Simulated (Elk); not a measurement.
**Energy of Ti along an even scaling of the cell**

System: Ti (P6₃/mmc, 2 atoms in the cell).
Method: Kohn-Sham DFT of a periodic cell, LDA, APW+lo converged, no spin polarisation (Elk 11.2.3 (patched build)).

The 7 runs differ only in the geometry, by an even scaling of the cell at fixed fractional positions. The structure derives from an entry of the Crystallography Open Database.

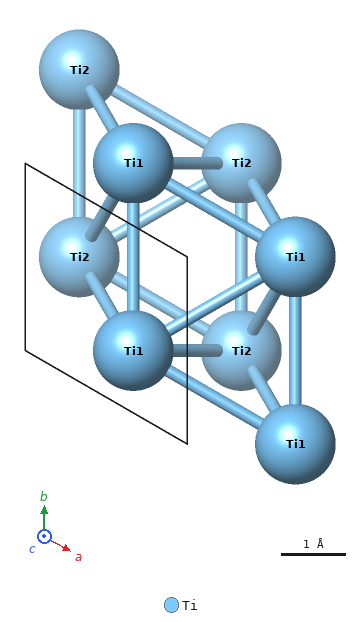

Figure 1. The structure of run 4 (ball-and-stick view of the cell of the calculation, repeated 2 × 2 × 1, along the c axis; atoms are numbered from 1 in the order of the input). An atom can appear more than once, as a periodic image.

## Input of run 4
```
tasks
  0

xctype
  3

rgkmax
  10.0

gmaxvr
  20.0

lmaxapw
  10

lmaxo
  10

nrmtscf
  1.5

nxlo
  2

lorbcnd
  .true.

nempty
  8

epspot
  1e-06

epsengy
  1e-05

maxscl
  120

stype
  3

swidth
  0.001837466

tforce
  .true.

sppath
  './'

avec
  5.57469206765 0.00000000000 0.00000000000
  -2.78734603382 4.82782494892 0.00000000000
  0.00000000000 0.00000000000 8.84391826325

atoms
  1
  'Ti.in'
  2
  0.6666666667 0.3333333333 0.7500000000   0.000 0.000 0.000
  0.3333333333 0.6666666667 0.2500000000   0.000 0.000 0.000

ngridk
  10 10 6
```

Command:
```bash
OMP_NUM_THREADS=2 elk
```

Lattice vectors (Å) and fractional positions of run 4:
```
   2.950000    0.000000    0.000000
  -1.475000    2.554775    0.000000
   0.000000    0.000000    4.680000
Ti  0.666667  0.333333  0.750000
Ti  0.333333  0.666667  0.250000
```

Run 3 differs from it as follows:
```diff
-  5.57469206765 0.00000000000 0.00000000000
-  -2.78734603382 4.82782494892 0.00000000000
-  0.00000000000 0.00000000000 8.84391826325
+  5.53727689955 0.00000000000 0.00000000000
+  -2.76863844987 4.79542246286 0.00000000000
+  0.00000000000 0.00000000000 8.78456131863
```

## Results, with one run withheld

| run | volume per atom (Å³) | free energy per atom, from the lowest run given (meV) |
| --- | --- | --- |
| 1 | 16.577 | 0.00 |
| 2 | 16.930 | 10.32 |
| 3 | 17.283 | ? |
| 4 | 17.636 | 44.95 |
| 5 | 17.988 | 68.40 |
| 6 | 18.341 | 95.44 |
| 7 | 18.694 | 125.72 |

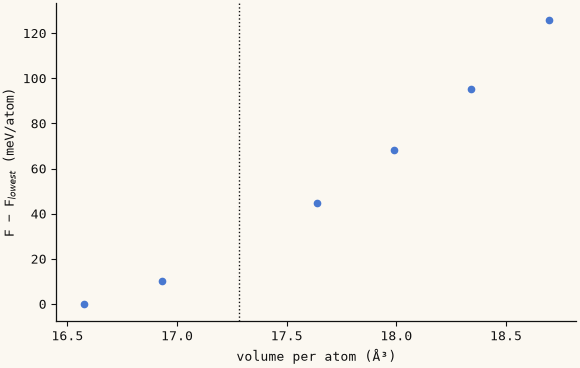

Figure 2. Free energy per atom of the runs given; the dotted line marks run 3.

Estimate the energy of run 3 from the others.

A cubic polynomial in V^(−2/3) (the Birch–Murnaghan form), fitted to the 6 runs given, misses them by at most 0.02 meV per atom. With x = V^(−2/3) − 0.14742 Å⁻², it reads F = 46.89 − 11161 x + 6.0301e+05 x² − 6.7032e+05 x³ (meV per atom). At run 3 it gives 25.45 meV per atom, and the run itself gives 25.45. The fit has no minimum inside this range.

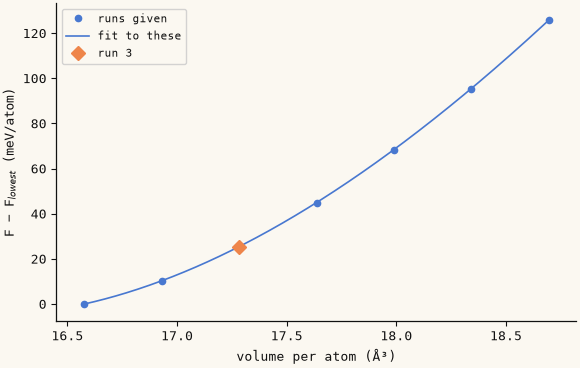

Figure 3. The fit and the withheld run.

## End of the output (run 3)
```
[...]
 electron entropic           :    -0.75332636479492E-03
 total energy                :     -1704.0141563733



Charges :
 core                        :    20.00000000
 valence                     :    24.00000000
 interstitial                :    3.230410610
 muffin-tins (core leakage)
  species : 1 (Ti)
   atom 1                    :    20.38479469     ( -0.7573392740E-06)
   atom 2                    :    20.38479469     ( -0.7573392740E-06)
 total in muffin-tins        :    40.76958939
 total calculated charge     :    43.99999860
 total charge                :    44.00000000
 error                       :   0.1398509909E-05

┌──────────────────────────────┐
│ Self-consistent loop stopped │
└──────────────────────────────┘

Wrote STATE.OUT

Forces :
 species :    1 (Ti)
  atom :    1
   Hellmann-Feynman          :    -0.00000000   -0.00000000    0.00000000
   IBS                       :     0.00000000    0.00000000    0.00000000
   total force               :     0.00000000   -0.00000000    0.00000000
   total magnitude           :     0.00000000
  atom :    2
   Hellmann-Feynman          :    -0.00000000    0.00000000    0.00000000
   IBS                       :     0.00000000   -0.00000000    0.00000000
   total force               :    -0.00000000    0.00000000    0.00000000
   total magnitude           :     0.00000000
```

Time and hardware: 7 timed runs behind this (LDA equation of state; inputs of 2 atoms) took 67 to 78 s of wall time each (median 71 s), on 2 threads of Arm Neoverse V1. The hosts were shared, so the times are rough.
